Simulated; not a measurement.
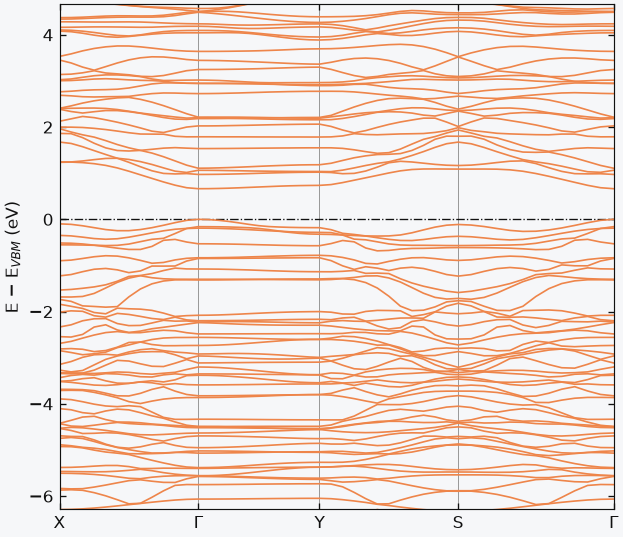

Band structure. Energies are counted from the top of the valence band.

The material is a (110) slab cut from WN₂ (R-3m), ended by WN₂ planes, 21 atoms in the cell; a = 5.23 Å, b = 5.98 Å, c = 24.05 Å, α = 90.00°, β = 90.00°, γ = 73.05°.

Computed with an electronic-structure code: DFT PBE, scalar-relativistic, plane waves, PAW, no spin polarisation, 7×6×1 k mesh, 420 eV cutoff, Gaussian smearing of 0.05 eV.

> Is there a gap? Give its size, its kind and where the band edges lie.

The material is gapped. The gap along this path is 0.66 eV and direct: both edges lie at Γ.

> How much do the top valence band and the lowest conduction band disperse along the path?

The top valence band spans 0.4 eV and the lowest conduction band 0.6 eV.

> What are the direct gaps at Γ, S and Y?

The direct gaps are 0.66 eV at Γ, 1.20 eV at S and 0.92 eV at Y.

Spin-orbit coupling is left out, which matters for W.

Timing: the PBE single point behind this (21 atoms in its input) needed 7.3 min (wall time) on 4 threads of Arm Neoverse V1, with a peak memory of 4.3 GiB. The host was shared, and the program was a development build.
